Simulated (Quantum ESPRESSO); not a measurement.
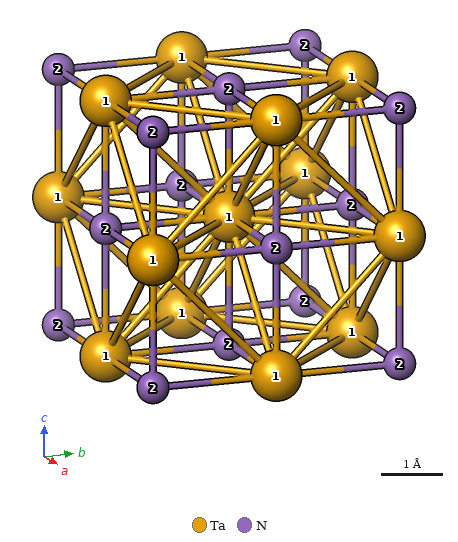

**Figure 1.** The structure as given in the input (ball-and-stick view of the cell 4 times as large as that of the calculation, set on its symmetry axes, seen slightly off an axis; atoms are numbered from 1 in the order of the input). An atom can appear more than once, as a periodic image. Near neighbours in the periodic cell (some may lie outside the picture): Ta has 6 N at 2.17 Å and 12 Ta at 3.06 Å; N has 6 Ta at 2.17 Å.

TaN: single-point calculation (part 1 of 2)

System: TaN (Fm-3m, 2 atoms in the cell).
Method: Kohn-Sham DFT of a periodic cell, PBE, SSSP 1.3 efficiency PBE, no spin polarisation (Quantum ESPRESSO 7.5).

The structure derives from a Materials Project entry. The volume is scaled by 0.94.

## Output
```
This program is part of the open-source Quantum ESPRESSO suite
     for quantum simulation of materials; please cite
         "P. Giannozzi et al., J. Phys.:Condens. Matter 21 395502 (2009);
         "P. Giannozzi et al., J. Phys.:Condens. Matter 29 465901 (2017);
         "P. Giannozzi et al., J. Chem. Phys. 152 154105 (2020);
          URL
     in publications or presentations arising from this work. More details at

     Message from routine setup:
     using ibrav=0 with symmetry is DISCOURAGED, use correct ibrav instead

     G-vector sticks info
     --------------------
     sticks:   dense  smooth     PW     G-vecs:    dense   smooth      PW
     Sum        1111     559    169                24309     8609    1471

     Using Slab Decomposition

     bravais-lattice index     =            0
     lattice parameter (alat)  =       5.7891  a.u.
     unit-cell volume          =     137.1864 (a.u.)^3
     number of atoms/cell      =            2
     number of atomic types    =            2
     number of electrons       =        18.00
     number of Kohn-Sham states=           15
     kinetic-energy cutoff     =      60.0000  Ry
     charge density cutoff     =     480.0000  Ry
     scf convergence threshold =      4.0E-10
     mixing beta               =       0.5000
     number of iterations used =            8  plain     mixing
     Exchange-correlation= PBE
                           (   1   4   3   4   0   0   0)

     celldm(1)=   5.789068  celldm(2)=   0.000000  celldm(3)=   0.000000
     celldm(4)=   0.000000  celldm(5)=   0.000000  celldm(6)=   0.000000

     crystal axes: (cart. coord. in units of alat)
               a(1) = (   0.000000   0.707107   0.707107 )
               a(2) = (   0.707107   0.000000   0.707107 )
               a(3) = (   0.707107   0.707107   0.000000 )

     reciprocal axes: (cart. coord. in units 2 pi/alat)
               b(1) = ( -0.707107  0.707107  0.707107 )
               b(2) = (  0.707107 -0.707107  0.707107 )
               b(3) = (  0.707107  0.707107 -0.707107 )

     PseudoPot. # 1 for Ta read from file:
     Ta_pbe_v1.uspp.F.UPF
     Pseudo is Ultrasoft + core correction, Zval = 13.0
     Generated by new atomic code, or converted to UPF format
     Using radial grid of  921 points,  7 beta functions with:
                l(1) =   0
                l(2) =   0
                l(3) =   1
                l(4) =   1
                l(5) =   2
                l(6) =   2
                l(7) =   3
     Q(r) pseudized with  6 coefficients,  rinner =    1.300   1.300   1.300
                                                       1.300   1.300   1.300
                                                       1.300

     PseudoPot. # 2 for N  read from file:
     N.pbe-n-radius_5.UPF
     Pseudo is Ultrasoft + core correction, Zval =  5.0
     Generated using "atomic" code by A. Dal Corso  v.5.1
     Using radial grid of 1085 points,  4 beta functions with:
                l(1) =   0
                l(2) =   0
                l(3) =   1
                l(4) =   1
     Q(r) pseudized with 0 coefficients

     atomic species   valence    mass     pseudopotential
     Ta               13.00   180.94790     Ta( 1.00)
     N                 5.00    14.00700     N ( 1.00)

     48 Sym. Ops., with inversion, found

   Cartesian axes

     site n.     atom                  positions (alat units)
         1        Ta     tau(   1) = (   0.7071068   0.7071068   0.7071068  )
         2        N      tau(   2) = (   0.0000000   0.0000000   0.0000000  )

     number of k points=    47  Fermi-Dirac smearing, width (Ry)=  0.0037
                       cart. coord. in units 2pi/alat
        k(    1) = (   0.0000000   0.0000000   0.0000000), wk =   0.0020000
        k(    2) = (   0.0707107   0.0707107  -0.0707107), wk =   0.0160000
        k(    3) = (   0.1414214   0.1414214  -0.1414214), wk =   0.0160000
        k(    4) = (   0.2121320   0.2121320  -0.2121320), wk =   0.0160000
        k(    5) = (   0.2828427   0.2828427  -0.2828427), wk =   0.0160000
        k(    6) = (  -0.3535534  -0.3535534   0.3535534), wk =   0.0080000
        k(    7) = (   0.1414214  -0.0000000   0.0000000), wk =   0.0120000
        k(    8) = (   0.2121320   0.0707107  -0.0707107), wk =   0.0480000
        k(    9) = (   0.2828427   0.1414214  -0.1414214), wk =   0.0480000
        k(   10) = (   0.3535534   0.2121320  -0.2121320), wk =   0.0480000
        k(   11) = (  -0.2828427  -0.4242641   0.4242641), wk =   0.0480000
        k(   12) = (  -0.2121320  -0.3535534   0.3535534), wk =   0.0480000
        k(   13) = (  -0.1414214  -0.2828427   0.2828427), wk =   0.0480000
        k(   14) = (  -0.0707107  -0.2121320   0.2121320), wk =   0.0480000
        k(   15) = (   0.0000000  -0.1414214   0.1414214), wk =   0.0240000
        k(   16) = (   0.2828427  -0.0000000   0.0000000), wk =   0.0120000
        k(   17) = (   0.3535534   0.0707107  -0.0707107), wk =   0.0480000
        k(   18) = (   0.4242641   0.1414214  -0.1414214), wk =   0.0480000
        k(   19) = (  -0.2121320  -0.4949747   0.4949747), wk =   0.0480000
        k(   20) = (  -0.1414214  -0.4242641   0.4242641), wk =   0.0480000
        k(   21) = (  -0.0707107  -0.3535534   0.3535534), wk =   0.0480000
        k(   22) = (   0.0000000  -0.2828427   0.2828427), wk =   0.0240000
        k(   23) = (   0.4242641   0.0000000  -0.0000000), wk =   0.0120000
        k(   24) = (   0.4949747   0.0707107  -0.0707107), wk =   0.0480000
        k(   25) = (  -0.1414214  -0.5656854   0.5656854), wk =   0.0480000
        k(   26) = (  -0.0707107  -0.4949747   0.4949747), wk =   0.0480000
        k(   27) = (  -0.0000000  -0.4242641   0.4242641), wk =   0.0240000
        k(   28) = (   0.5656854  -0.0000000   0.0000000), wk =   0.0120000
        k(   29) = (  -0.0707107  -0.6363961   0.6363961), wk =   0.0480000
        k(   30) = (   0.0000000  -0.5656854   0.5656854), wk =   0.0240000
        k(   31) = (  -0.7071068   0.0000000   0.0000000), wk =   0.0060000
        k(   32) = (   0.2828427   0.1414214   0.0000000), wk =   0.0480000
        k(   33) = (   0.3535534   0.2121320  -0.0707107), wk =   0.0960000
        k(   34) = (  -0.2828427  -0.4242641   0.5656854), wk =   0.0960000
        k(   35) = (  -0.2121320  -0.3535534   0.4949747), wk =   0.0480000
        k(   36) = (   0.4242641   0.1414214  -0.0000000), wk =   0.0480000
        k(   37) = (  -0.2121320  -0.4949747   0.6363961), wk =   0.0960000
        k(   38) = (  -0.1414214  -0.4242641   0.5656854), wk =   0.0960000
        k(   39) = (  -0.0707107  -0.3535534   0.4949747), wk =   0.0960000
        k(   40) = (   0.0000000  -0.2828427   0.4242641), wk =   0.0480000
        k(   41) = (  -0.1414214  -0.5656854   0.7071068), wk =   0.0480000
        k(   42) = (  -0.0707107  -0.4949747   0.6363961), wk =   0.0960000
        k(   43) = (  -0.0000000  -0.4242641   0.5656854), wk =   0.0480000
        k(   44) = (  -0.7071068   0.1414214   0.0000000), wk =   0.0240000
        k(   45) = (  -0.1414214  -0.4242641   0.7071068), wk =   0.0480000
        k(   46) = (  -0.0707107  -0.3535534   0.6363961), wk =   0.0480000
        k(   47) = (  -0.7071068   0.2828427   0.0000000), wk =   0.0240000

     Dense  grid:    24309 G-vectors     FFT dimensions: (  45,  45,  45)

     Smooth grid:     8609 G-vectors     FFT dimensions: (  30,  30,  30)

     Initial potential from superposition of free atoms

     starting charge      17.9989, renormalised to      18.0000

     negative rho (up, down):  9.335E-02 0.000E+00
     Starting wfcs are   17 randomized atomic wfcs

     Self-consistent Calculation

     iteration #  1     ecut=    60.00 Ry     beta= 0.50
     Davidson diagonalization with overlap
     ethr =  1.00E-02,  avg # of iterations =  3.1

     negative rho (up, down):  9.605E-02 0.000E+00

     total energy              =    -162.01291436 Ry
     estimated scf accuracy    <       0.48208667 Ry

     iteration #  2     ecut=    60.00 Ry     beta= 0.50
     Davidson diagonalization with overlap
     ethr =  2.68E-03,  avg # of iterations =  2.0

     negative rho (up, down):  9.722E-02 0.000E+00

     total energy              =    -162.15607194 Ry
     estimated scf accuracy    <       0.20125868 Ry

     iteration #  3     ecut=    60.00 Ry     beta= 0.50
     Davidson diagonalization with overlap
     ethr =  1.12E-03,  avg # of iterations =  1.1

     negative rho (up, down):  1.000E-01 0.000E+00

     total energy              =    -162.19351724 Ry
     estimated scf accuracy    <       0.00238267 Ry

     iteration #  4     ecut=    60.00 Ry     beta= 0.50
     Davidson diagonalization with overlap
     ethr =  1.32E-05,  avg # of iterations =  2.8

     negative rho (up, down):  9.951E-02 0.000E+00

     total energy              =    -162.19391963 Ry
     estimated scf accuracy    <       0.00080672 Ry

     iteration #  5     ecut=    60.00 Ry     beta= 0.50
     Davidson diagonalization with overlap
     ethr =  4.48E-06,  avg # of iterations =  1.3

     negative rho (up, down):  9.943E-02 0.000E+00

     total energy              =    -162.19394534 Ry
     estimated scf accuracy    <       0.00006346 Ry

     iteration #  6     ecut=    60.00 Ry     beta= 0.50
     Davidson diagonalization with overlap
     ethr =  3.53E-07,  avg # of iterations =  1.9

     negative rho (up, down):  9.941E-02 0.000E+00

     total energy              =    -162.19394836 Ry
     estimated scf accuracy    <       0.00000756 Ry

     iteration #  7     ecut=    60.00 Ry     beta= 0.50
     Davidson diagonalization with overlap
     ethr =  4.20E-08,  avg # of iterations =  1.0

     negative rho (up, down):  9.940E-02 0.000E+00

     total energy              =    -162.19394722 Ry
     estimated scf accuracy    <       0.00000292 Ry

     iteration #  8     ecut=    60.00 Ry     beta= 0.50
     Davidson diagonalization with overlap
     ethr =  1.62E-08,  avg # of iterations =  2.0

     negative rho (up, down):  9.939E-02 0.000E+00

     total energy              =    -162.19394751 Ry
     estimated scf accuracy    <       0.00000004 Ry

     iteration #  9     ecut=    60.00 Ry     beta= 0.50
     Davidson diagonalization with overlap
     ethr =  2.28E-10,  avg # of iterations =  2.3

     negative rho (up, down):  9.939E-02 0.000E+00

     total energy              =    -162.19394751 Ry
     estimated scf accuracy    <       0.00000003 Ry

     iteration # 10     ecut=    60.00 Ry     beta= 0.50
     Davidson diagonalization with overlap
     ethr =  1.54E-10,  avg # of iterations =  1.1

     negative rho (up, down):  9.939E-02 0.000E+00

     total energy              =    -162.19394751 Ry
     estimated scf accuracy    <          5.8E-09 Ry

     iteration # 11     ecut=    60.00 Ry     beta= 0.50
     Davidson diagonalization with overlap
     ethr =  3.22E-11,  avg # of iterations =  2.0

     negative rho (up, down):  9.939E-02 0.000E+00

     total energy              =    -162.19394751 Ry
     estimated scf accuracy    <          7.3E-10 Ry

     iteration # 12     ecut=    60.00 Ry     beta= 0.50
     Davidson diagonalization with overlap
     ethr =  4.07E-12,  avg # of iterations =  1.2

     negative rho (up, down):  9.939E-02 0.000E+00

     total energy              =    -162.19394751 Ry
     estimated scf accuracy    <          5.4E-10 Ry

     iteration # 13     ecut=    60.00 Ry     beta= 0.50
     Davidson diagonalization with overlap
     ethr =  3.01E-12,  avg # of iterations =  1.4

     negative rho (up, down):  9.939E-02 0.000E+00

     End of self-consistent calculation

          k = 0.0000 0.0000 0.0000 (  1067 PWs)   bands (ev):

   -46.7118 -12.9166 -12.9166 -12.9166   3.5516  18.7983  18.7983  18.7983
    20.5399  20.5399  20.5399  22.8522  22.8522  24.6810  31.9279

          k = 0.0707 0.0707-0.0707 (  1067 PWs)   bands (ev):

   -46.7052 -13.0211 -12.9257 -12.9257   3.8116  17.6668  18.0127  18.0127
    20.9189  20.9189  20.9993  23.8219  23.8219  25.3709  32.7015

          k = 0.1414 0.1414-0.1414 (  1065 PWs)   bands (ev):

   -46.6878 -13.2856 -12.9496 -12.9496   4.5184  15.7847  16.7621  16.7621
    21.5827  21.7806  21.7806  25.8185  25.8185  26.8253  34.5357

          k = 0.2121 0.2121-0.2121 (  1077 PWs)   bands (ev):

   -46.6663 -13.5960 -12.9788 -12.9788   5.4801  13.9860  15.7308  15.7308
    22.4443  22.9926  22.9926  27.9821  28.0035  28.0035  35.3924

          k = 0.2828 0.2828-0.2828 (  1065 PWs)   bands (ev):

   -46.6487 -13.8356 -13.0022 -13.0022   6.4059  12.5927  15.0784  15.0784
    23.7596  24.2355  24.2355  27.7079  29.8954  29.8954  35.0267

          k =-0.3536-0.3536 0.3536 (  1068 PWs)   bands (ev):

   -46.6421 -13.9246 -13.0111 -13.0111   6.8323  12.0182  14.8564  14.8564
    24.8207  24.8207  24.9100  26.6819  30.7917  30.7917  35.1094

          k = 0.1414-0.0000 0.0000 (  1074 PWs)   bands (ev):

   -46.7030 -13.0150 -12.9488 -12.9488   3.8843  16.9322  18.2577  18.2577
    20.0378  21.6199  21.6199  23.0272  24.0766  26.1042  32.9498
```

Timing: a run of the PBE single point behind this (2 atoms in its input) took 10 s of wall time on one thread of AMD EPYC 9R45 (Zen 5). The command was `OMP_NUM_THREADS=1 pw.x -in pw.in > pw.out`. The host was shared, so the time is rough.
